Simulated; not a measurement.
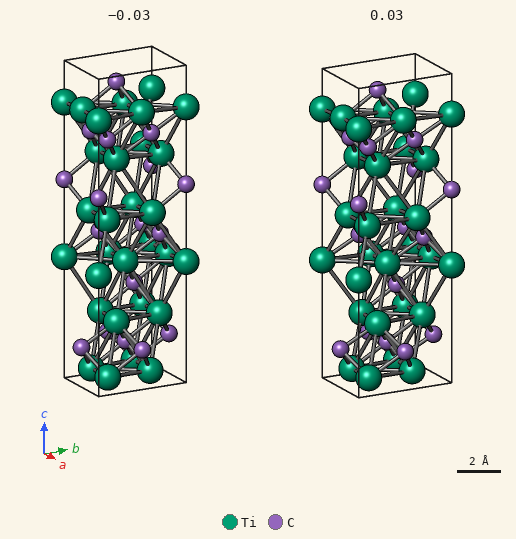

A crystal of Ti₂C (set up in Fd-3m), under biaxial strain in the a–b plane (c and atoms relaxed), with energies (extrapolated to zero smearing) counted from the relaxed crystal, which is the row at zero. The picture shows the first and the last member. Style: ball-and-stick. Shown: the conventional cell (3 times the calculation's cell), slightly off an axis. Lengths and directions refer to the drawn axes.

Computed with an electronic-structure code: DFT PBE, scalar-relativistic, plane waves, PAW. Settings: plane-wave cutoff 420 eV; k-point mesh 8 × 8 × 8; occupations gaussian; smearing width 0.1 eV; no spin polarisation; force threshold 0.008 eV/Å.

| strain | energy (meV/atom) | a (Å) | c (Å) |
| --- | --- | --- | --- |
| −0.03 | 26.95 | 5.923 | 15.159 |
| −0.015 | ? | ? | ? |
| 0.0 | 0.00 | 6.106 | 14.957 |
| 0.015 | 6.05 | 6.198 | 14.862 |
| 0.03 | 23.15 | 6.289 | 14.768 |

Q: Fill in the missing row.

A: A parabola through three neighbouring rows (−0.03, 0.0, 0.015) gives, with Lagrange weights, (0.3333)(26.95) + (1.0000)(0.00) + (−0.3333)(6.05) = 6.97 meV/atom. The calculation gives 6.46 meV/atom (a = 6.015 Å, c = 15.055 Å). The estimate is 0.51 meV/atom too high. From the first member to the last: Ti–Ti 3.062 → 3.357 Å, Ti–Ti 2.963 → 3.147 Å, C–Ti 2.070 → 2.146 Å.

The whole series:

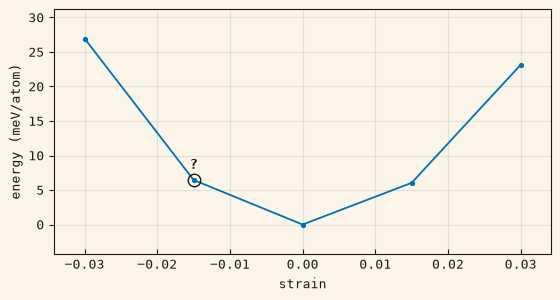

Wall time of the runs with 12 atoms in the input, where recorded: PBE single point, 12 s; PBE cell relaxation (4 runs), 3 to 3.3 min each. They ran on 2 threads of Intel Xeon at 2.7 GHz. Launch command: `dft run input.yaml --threads 2 --pin off --max-ram 5120MiB --backend cpu --events-out ev --progress --plain --runs-dir out`. Each time covers all that its run computed. The hosts were shared with other jobs. The program was a development build.
